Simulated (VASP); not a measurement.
ZnO: geometry relaxation

System: ZnO (P6₃mc, 4 atoms in the cell).
Method: Kohn-Sham DFT of a periodic cell, PBEsol, VASP PAW PBE potentials, recommended, no spin polarisation (VASP 6.6.1).

The structure derives from an entry of the Crystallography Open Database.

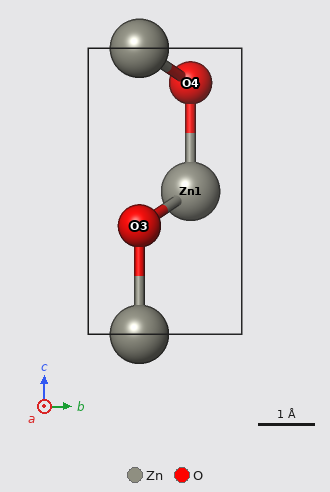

*The starting structure (ball-and-stick view of the cell of the calculation, along the a axis; atoms are numbered from 1 in the order of the input).*

Near neighbours in the crystal (not all of them lie inside the picture): Zn has 4 O at 1.95 Å; O has 4 Zn at 1.95 Å.

### INCAR
```
SYSTEM = ZnO
PREC = Accurate ; ENCUT = 600
EDIFF = 1E-7 ; ISMEAR = 0
SIGMA = 0.03 ; LREAL = .FALSE.
LASPH = .TRUE. ; NELM = 80
ALGO = Fast ; ISIF = 4
LWAVE = .FALSE. ; LCHARG = .FALSE.
GGA = PS ; IBRION = 2
NSW = 40 ; EDIFFG = -0.01
```

### KPOINTS
```
regular mesh
0
G
  9 9 5
  0 0 0
```

### POSCAR
```
ZnO                                     
1.0
    3.1930154370      0.0000000000      0.0000000000
   -1.5965077185      2.7652324831      0.0000000000
    0.0000000000      0.0000000000      5.1532612488
  Zn              O             
     2     2
Direct
     0.3333333332999970    0.6666666667000030    0.4999835655487185
     0.6666666667000030    0.3333333332999970    0.9999835655487185
     0.6666666667000030    0.3333333332999970    0.3790264344512824
     0.3333333332999970    0.6666666667000030    0.8790264344512825
```

Command:
```bash
cat potpaw_PBE.64/Zn/POTCAR potpaw_PBE.64/O/POTCAR > POTCAR
mpirun -np 1 vasp_std > vasp.out
```

### OSZICAR
```
N       E                     dE             d eps       ncg     rms          rms(c)
DAV:   1     0.299311671013E+03    0.29931E+03   -0.20649E+04  1608   0.266E+03
DAV:   2     0.934458450351E+01   -0.28997E+03   -0.27948E+03  1692   0.470E+02
DAV:   3    -0.215716160092E+02   -0.30916E+02   -0.30687E+02  1872   0.161E+02
DAV:   4    -0.221809270198E+02   -0.60931E+00   -0.60864E+00  1728   0.240E+01
DAV:   5    -0.221855438868E+02   -0.46169E-02   -0.46166E-02  1872   0.201E+00    0.151E+01
RMM:   6    -0.193806322950E+02    0.28049E+01   -0.10247E+01  1584   0.218E+01    0.117E+01
RMM:   7    -0.194106156408E+02   -0.29983E-01   -0.15017E+00  1584   0.120E+01    0.475E+00
RMM:   8    -0.193788953950E+02    0.31720E-01   -0.21257E-01  1584   0.423E+00    0.279E+00
RMM:   9    -0.193762368126E+02    0.26586E-02   -0.72536E-02  1584   0.298E+00    0.312E-01
RMM:  10    -0.193748315682E+02    0.14052E-02   -0.24561E-02  1591   0.907E-01    0.125E-01
RMM:  11    -0.193753146151E+02   -0.48305E-03   -0.49545E-03  1629   0.676E-01    0.129E-01
RMM:  12    -0.193751901770E+02    0.12444E-03   -0.15062E-03  1599   0.251E-01    0.470E-02
RMM:  13    -0.193752171985E+02   -0.27021E-04   -0.51577E-04  1586   0.121E-01    0.478E-02
RMM:  14    -0.193752164981E+02    0.70040E-06   -0.57510E-05  1623   0.523E-02    0.264E-02
RMM:  15    -0.193752057056E+02    0.10792E-04   -0.33716E-05  1591   0.436E-02    0.843E-03
RMM:  16    -0.193752061600E+02   -0.45442E-06   -0.48139E-06  1588   0.185E-02    0.306E-03
RMM:  17    -0.193752062192E+02   -0.59204E-07   -0.11048E-06  1388   0.930E-03    0.249E-03
RMM:  18    -0.193752062695E+02   -0.50277E-07   -0.19214E-07   991   0.365E-03
   1 F= -.19375206E+02 E0= -.19375206E+02  d E =-.193752E+02
```

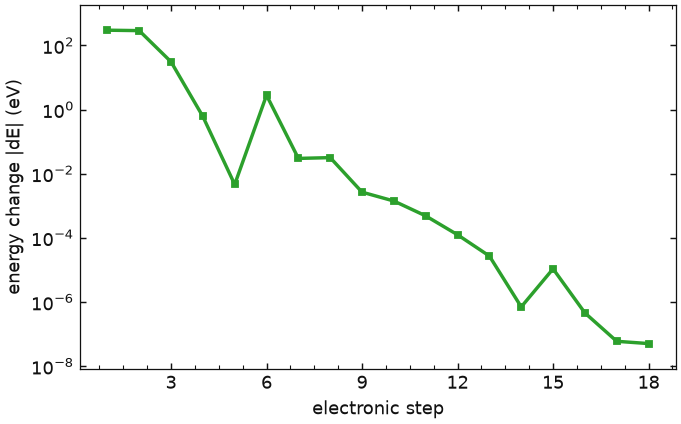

*Convergence of the self-consistent field: energy change |dE| against the electronic step.*

It takes 18 electronic steps. The density is held fixed in the first few steps, and dE rises again when its update begins.

### Parts of OUTCAR
```
SYSTEM = ZnO
   PREC = Accurate
   ENCUT = 600
   EDIFF = 1E-7
   ISMEAR = 0
   LREAL = .FALSE.
   LASPH = .TRUE.
   NELM = 80
   ISIF = 4
   GGA = PS
   IBRION = 2
   NSW = 40
   EDIFFG = -0.01

 ion  position               nearest neighbor table
   1  0.333  0.667  0.500-   3 1.95   3 1.95   3 1.95   4 1.95
   2  0.667  0.333  1.000-   4 1.95   4 1.95   4 1.95   3 1.95
   3  0.667  0.333  0.379-   1 1.95   1 1.95   1 1.95   2 1.95
   4  0.333  0.667  0.879-   2 1.95   2 1.95   2 1.95   1 1.95

  LATTYP: Found a hexagonal cell.
 ALAT       =     3.1930154370
 C/A-ratio  =     1.6139167976

  Lattice vectors:

 A1 = (   3.1930154370,   0.0000000000,   0.0000000000)
 A2 = (  -1.5965077185,   2.7652324831,   0.0000000000)
 A3 = (   0.0000000000,   0.0000000000,   5.1532612488)

Analysis of symmetry for initial positions (statically):
=====================================================================
 Subroutine PRICEL returns:
 Original cell was already a primitive cell.

 Routine SETGRP: Setting up the symmetry group for a
 hexagonal supercell.

 Subroutine GETGRP returns: Found 12 space group operations
 (whereof  6 operations were pure point group operations)
 out of a pool of 24 trial point group operations.

The static configuration has the point symmetry C_3v.
 The point group associated with its full space group is C_6v.

Analysis of symmetry for dynamics (positions and initial velocities):
=====================================================================
 Subroutine PRICEL returns:
 Original cell was already a primitive cell.

 Routine SETGRP: Setting up the symmetry group for a
 hexagonal supercell.

 Subroutine GETGRP returns: Found 12 space group operations
 (whereof  6 operations were pure point group operations)
 out of a pool of 24 trial point group operations.

The dynamic configuration has the point symmetry C_3v.
 The point group associated with its full space group is C_6v.

 Subroutine INISYM returns: Found 12 space group operations
 (whereof  6 operations are pure point group operations),
 and found     1 'primitive' translations

----------------------------------------------------------------------------------------

                                     Primitive cell

  volume of cell :      45.5004

  direct lattice vectors                    reciprocal lattice vectors
     3.193015437  0.000000000  0.000000000     0.313183578  0.180816623  0.000000000
    -1.596507719  2.765232483  0.000000000     0.000000000  0.361633246  0.000000000
     0.000000000  0.000000000  5.153261249     0.000000000  0.000000000  0.194051874

  length of vectors
     3.193015437  3.193015437  5.153261249     0.361633246  0.361633246  0.194051874

  position of ions in fractional coordinates (direct lattice)
     0.333333333  0.666666667  0.499983566
     0.666666667  0.333333333  0.999983566
     0.666666667  0.333333333  0.379026434
     0.333333333  0.666666667  0.879026434

  ion indices of the primitive-cell ions
   primitive index   ion index
                 1           1
                 2           2
                 3           3
                 4           4

----------------------------------------------------------------------------------------

 KPOINTS: regular mesh

Automatic generation of k-mesh.
 Grid dimensions read from file:
 generate k-points for:    9    9    5

 Generating k-lattice:

  Cartesian coordinates                     Fractional coordinates (reciprocal lattice)
     0.034798175  0.020090736  0.000000000     0.111111111 -0.000000000  0.000000000
     0.000000000  0.040181472  0.000000000     0.000000000  0.111111111  0.000000000
     0.000000000  0.000000000  0.038810375     0.000000000  0.000000000  0.200000000

  Length of vectors
     0.040181472  0.040181472  0.038810375

  Shift w.r.t. Gamma in fractional coordinates (k-lattice)
     0.000000000  0.000000000  0.000000000

 Subroutine IBZKPT returns following result:
 ===========================================

 Found     36 irreducible k-points:

 Following reciprocal coordinates:
            Coordinates               Weight
  0.000000  0.000000  0.000000      1.000000
  0.111111 -0.000000  0.000000      6.000000
  0.222222 -0.000000  0.000000      6.000000
  0.333333  0.000000  0.000000      6.000000
  0.444444 -0.000000  0.000000      6.000000
  0.111111  0.111111  0.000000      6.000000
  0.222222  0.111111  0.000000     12.000000
  0.333333  0.111111  0.000000     12.000000
  0.444444  0.111111  0.000000      6.000000
  0.222222  0.222222  0.000000      6.000000
  0.333333  0.222222  0.000000     12.000000
  0.333333  0.333333  0.000000      2.000000
  0.000000  0.000000  0.200000      2.000000
  0.111111 -0.000000  0.200000     12.000000
  0.222222 -0.000000  0.200000     12.000000
  0.333333  0.000000  0.200000     12.000000
  0.444444 -0.000000  0.200000     12.000000
  0.111111  0.111111  0.200000     12.000000
  0.222222  0.111111  0.200000     24.000000
  0.333333  0.111111  0.200000     24.000000
  0.444444  0.111111  0.200000     12.000000
  0.222222  0.222222  0.200000     12.000000
  0.333333  0.222222  0.200000     24.000000
  0.333333  0.333333  0.200000      4.000000
 [... further k-points ...]
   k-points           NKPTS =     36   k-points in BZ     NKDIM =     36   number of bands    NBANDS=     22
   number of dos      NEDOS =    301   number of ions     NIONS =      4
   total plane-waves  NPLWV =  32928
   dimension x,y,z NGX =    28 NGY =   28 NGZ =   42
   dimension x,y,z NGXF=    56 NGYF=   56 NGZF=   84
   ions per type =               2   2
   NGX,Y,Z   is equivalent  to a cutoff of  14.58, 14.58, 13.55 a.u.
   NGXF,Y,Z  is equivalent  to a cutoff of  29.16, 29.16, 27.10 a.u.
 SYSTEM =  ZnO
   PREC   = accura    normal or accurate (medium, high low for compatibility)
   ISTART =      0    job   : 0-new  1-cont  2-samecut
   ICHARG =      2    charge: 1-file 2-atom 10-const
   ISPIN  =      1    spin polarized calculation?
   LNONCOLLINEAR =      F non collinear calculations
   LSORBIT =      F    spin-orbit coupling
   LASPH  =      T    aspherical Exc in radial PAW
   ENCUT  =  600.0 eV  44.10 Ry    6.64 a.u.   6.38  6.38 10.29*2*pi/ulx,y,z
   NELM   =     80;   NELMIN=  2; NELMDL= -5     # of ELM steps
   EDIFF  = 0.1E-06   stopping-criterion for ELM
   LREAL  =      F    real-space projection
   EDIFFG = -.1E-01   stopping-criterion for IOM
   NSW    =     40    number of steps for IOM
   IBRION =      2    ionic relax: 0-MD 1-quasi-New 2-CG
   NFREE  =      1    steps in history (QN), initial steepest desc. (CG)
   ISIF   =      4    stress and relaxation
   ISYM   =      2    0-nonsym 1-usesym 2-fastsym
   POTIM  = 0.5000    time-step for ionic-motion
   TEBEG  =    0.0;   TEEND  =   0.0 temperature during run
   PSTRESS=    0.0 pullay stress
   NELECT =      36.0000    total number of electrons
   NUPDOWN=      -1.0000    fix difference up-down
   EMIN   =  10.00;   EMAX   =-10.00  energy-range for DOS
   EFERMI =   0.00;   METHOD = LEGACY
   ISMEAR =     0;   SIGMA  =   0.03  broadening in eV -4-tet -1-fermi 0-gaus
   EFERMI_NEDOS =   21; number of points for ismear=-14 and -15
   IALGO  =     68    algorithm
   IMIX   =      4    mixing-type and parameters
     AMIX     =   0.40;   BMIX     =  1.00
     AMIX_MAG =   1.60;   BMIX_MAG =  1.00
  volume/ion in A,a.u.               =      11.38        76.76
  Fermi-wavevector in a.u.,A,eV,Ry     =   1.514156  2.861341 31.193662  2.292669
  Thomas-Fermi vector in A             =   2.623852
   LORBIT       =      0    0 simple, 1 ext, 2 COOP (PROOUT), +10 PAW based schemes
   GGA     = PS    functional components
   LHFCALC =     F    Hartree Fock is set to
   AEXX    =    0.0000 exact exchange contribution
   IVDW    =     0    specifies the selected vdW correction
   LEPSILON=     F    determine dielectric tensor
   LRPA    =     F    only Hartree local field effects (RPA)
 conjugate gradient relaxation of ions
 non-spin polarized calculation
 RMM-DIIS sequential band-by-band and
 Gauss-broadening in eV      SIGMA  =   0.03
  energy-cutoff  :      600.00
  volume of cell :       45.50
 maximum number of plane-waves:      1530
 NGX is ok and might be reduce to    28
   NGX = 13   NGY = 13   NGZ = 21

 number of electron      35.9999996 magnetization

 Free energy of the ion-electron system (eV)
  ---------------------------------------------------
  ext. energy  EPLUGINS =         0.00000000
  ---------------------------------------------------
  free energy    TOTEN  =       -19.37520627 eV

  energy without entropy =      -19.37520627  energy(sigma->0) =      -19.37520627

 E-fermi :   1.6599     XC(G=0): -11.4301     alpha+bet : -8.2678

 val. band max:        1.4750287420   @ k =   0.0000   0.0000   0.0000
 cond. band min:       2.2153423115   @ k =   0.0000   0.0000   0.0000
 fundamental gap:      0.7403135694
 Fermi energy:         1.6598805773

 k-point     1 :       0.0000    0.0000    0.0000
  band No.  band energies     occupation
      1     -16.9528      2.00000
      2     -16.1405      2.00000
      3      -4.6204      2.00000
      4      -4.4811      2.00000
      5      -4.4811      2.00000
      6      -4.4318      2.00000
      7      -4.2738      2.00000
      8      -4.2738      2.00000
      9      -3.1384      2.00000
     10      -3.1384      2.00000
     11      -2.9007      2.00000
     12      -2.9007      2.00000
     13      -2.6098      2.00000
     14       0.6208      2.00000
     15       0.6209      2.00000
     16       1.3684      2.00000
     17       1.4750      2.00000
     18       1.4750      2.00000
     19       2.2153      0.00000
     20       6.7558      0.00000
     21       9.6912      0.00000
     22      14.4809      0.00000

 k-point     2 :       0.1111   -0.0000    0.0000
  band No.  band energies     occupation
      1     -16.8770      2.00000
      2     -16.1066      2.00000
      3      -4.5915      2.00000
      4      -4.4921      2.00000
      5      -4.4391      2.00000
      6      -4.3886      2.00000
      7      -4.2812      2.00000
      8      -4.2144      2.00000
      9      -3.1718      2.00000
     10      -3.1425      2.00000
     11      -2.8938      2.00000
     12      -2.8565      2.00000
     13      -2.6243      2.00000
     14       0.1568      2.00000
     15       0.4456      2.00000
     16       0.7642      2.00000
     17       1.2816      2.00000
     18       1.3804      2.00000
     19       3.0954      0.00000
     20       7.2851      0.00000
     21       9.6722      0.00000
     22      13.2426      0.00000

 k-point     3 :       0.2222   -0.0000    0.0000
  band No.  band energies     occupation
      1     -16.6744      2.00000
      2     -16.0254      2.00000
      3      -4.7700      2.00000
      4      -4.4058      2.00000
      5      -4.3407      2.00000
      6      -4.2650      2.00000
      7      -4.0990      2.00000
      8      -4.0490      2.00000
      9      -3.2522      2.00000
     10      -3.1272      2.00000
     11      -2.8797      2.00000
     12      -2.7799      2.00000
     13      -2.6067      2.00000
     14      -0.8734      2.00000
     15      -0.0687      2.00000
     16       0.0023      2.00000
     17       1.0113      2.00000
     18       1.1277      2.00000
     19       4.3905      0.00000
     20       8.3949      0.00000
     21       9.5934      0.00000
     22      11.5063      0.00000

 k-point     4 :       0.3333    0.0000    0.0000
  band No.  band energies     occupation
      1     -16.4160      2.00000
      2     -15.9494      2.00000
      3      -4.8824      2.00000
      4      -4.4873      2.00000
      5      -4.2509      2.00000
      6      -4.0723      2.00000
      7      -3.8235      2.00000
      8      -3.7683      2.00000
      9      -3.2594      2.00000
     10      -3.0544      2.00000
     11      -2.8634      2.00000
     12      -2.7851      2.00000
     13      -2.4538      2.00000
     14      -1.8280      2.00000
     15      -0.8576      2.00000
     16      -0.5247      2.00000
     17       0.5791      2.00000
     18       0.8179      2.00000
     19       5.7600      0.00000
     20       9.0648      0.00000
     21       9.3669      0.00000
     22      10.3773      0.00000

 k-point     5 :       0.4444   -0.0000    0.0000
  band No.  band energies     occupation
      1     -16.2119      2.00000
      2     -15.9278      2.00000
      3      -4.8309      2.00000
      4      -4.6109      2.00000
      5      -4.2092      2.00000
      6      -3.8967      2.00000
      7      -3.7594      2.00000
      8      -3.6464      2.00000
      9      -3.1219      2.00000
     10      -2.9602      2.00000
     11      -2.8478      2.00000
     12      -2.6916      2.00000
     13      -2.5221      2.00000
     14      -2.1055      2.00000
     15      -1.4396      2.00000
     16      -0.9053      2.00000
     17       0.1617      2.00000
     18       0.6000      2.00000
     19       7.0183      0.00000
     20       8.5326      0.00000
     21       8.9752      0.00000
     22      10.2200      0.00000

 [... the levels of 18 k-points are left out ...]

 k-point    24 :       0.3333    0.3333    0.2000
  band No.  band energies     occupation
      1     -15.9894      2.00000
      2     -15.9894      2.00000
      3      -4.5207      2.00000
      4      -4.3083      2.00000
      5      -4.3083      2.00000
      6      -3.9815      2.00000
      7      -3.5905      2.00000
      8      -3.5905      2.00000
      9      -3.2078      2.00000
     10      -3.0838      2.00000
     11      -2.8510      2.00000
     12      -2.8510      2.00000
     13      -2.2047      2.00000
     14      -2.1831      2.00000
     15      -2.1831      2.00000
     16      -0.5881      2.00000
     17      -0.3297      2.00000
     18      -0.3297      2.00000
     19       9.0585      0.00000
     20       9.4232      0.00000
     21       9.4244      0.00000
     22       9.5573      0.00000

 [... further k-points ...]

------------------------ aborting loop because EDIFF is reached ----------------------------------------

  FORCE on cell =-STRESS in cart. coord.  units (eV):
  Direction    XX          YY          ZZ          XY          YZ          ZX
  --------------------------------------------------------------------------------------
  -------------------------------------------------------------------------------------
  Total        1.8226729      1.8226729      1.8173743      0.0000000      0.0000000      0.0000000
  in kB       64.1807061     64.1807061     63.9941302      0.0000000      0.0000000      0.0000000
  external PRESSURE =      64.1185141 kB  Pullay stress =       0.0000000 kB

 VOLUME and BASIS-vectors are now :
 -----------------------------------------------------------------------------
  energy-cutoff  :      600.00
  volume of cell :       45.50
      direct lattice vectors                 reciprocal lattice vectors
     3.193015437  0.000000000  0.000000000     0.313183578  0.180816623  0.000000000
    -1.596507719  2.765232483  0.000000000     0.000000000  0.361633246  0.000000000
     0.000000000  0.000000000  5.153261249     0.000000000  0.000000000  0.194051874

 POSITION                                       TOTAL-FORCE (eV/Angst)
 -----------------------------------------------------------------------------------
     -0.00000      1.84349      2.57655        -0.000000      0.000000      0.004735
      1.59651      0.92174      5.15318         0.000000     -0.000000      0.004735
      1.59651      0.92174      1.95322        -0.000000     -0.000000     -0.004735
     -0.00000      1.84349      4.52985         0.000000      0.000000     -0.004735
 -----------------------------------------------------------------------------------
    total drift:                               -0.000000     -0.000000     -0.000742

  FREE ENERGIE OF THE ION-ELECTRON SYSTEM (eV)
  ---------------------------------------------------
  free  energy   TOTEN  =       -19.3752062695 eV

  energy  without entropy=      -19.3752062695  energy(sigma->0) =      -19.37520627

 reached required accuracy - stopping structural energy minimisation
```

### CONTCAR
```
ZnO
   1.00000000000000
     3.1930154370000001    0.0000000000000000    0.0000000000000000
    -1.5965077185000001    2.7652324831000001    0.0000000000000000
     0.0000000000000000    0.0000000000000000    5.1532612487999998
  Zn              O
     2     2
Direct
     0.3333333332999970    0.6666666667000030    0.4999835655487175
     0.6666666667000030    0.3333333332999970    0.9999835655487175
     0.6666666667000030    0.3333333332999970    0.3790264344512835
     0.3333333332999970    0.6666666667000030    0.8790264344512835

  0.00000000E+00  0.00000000E+00  0.00000000E+00
  0.00000000E+00  0.00000000E+00  0.00000000E+00
  0.00000000E+00  0.00000000E+00  0.00000000E+00
  0.00000000E+00  0.00000000E+00  0.00000000E+00
```

### Summary

- outcome: converged
- space group (tolerance 0.01 Å): P6₃mc (186)
- electrons treated: 36
- free energy: −19.3752 eV
- Fermi energy: 1.660 eV
- gap on the k-point mesh: 0.74 eV
- pressure: 6.41 GPa
- final volume: 45.50 Å³
- largest force (length of the vector): 0.005 eV/Å
- hardware: 1 thread of Intel Xeon (Granite Rapids), 64 GiB of memory available, shared host
- wall time: 26 s
- peak memory: 0.19 GiB

The cell is under a pressure of 6.4 GPa at this level, so it is not at its volume of zero pressure.
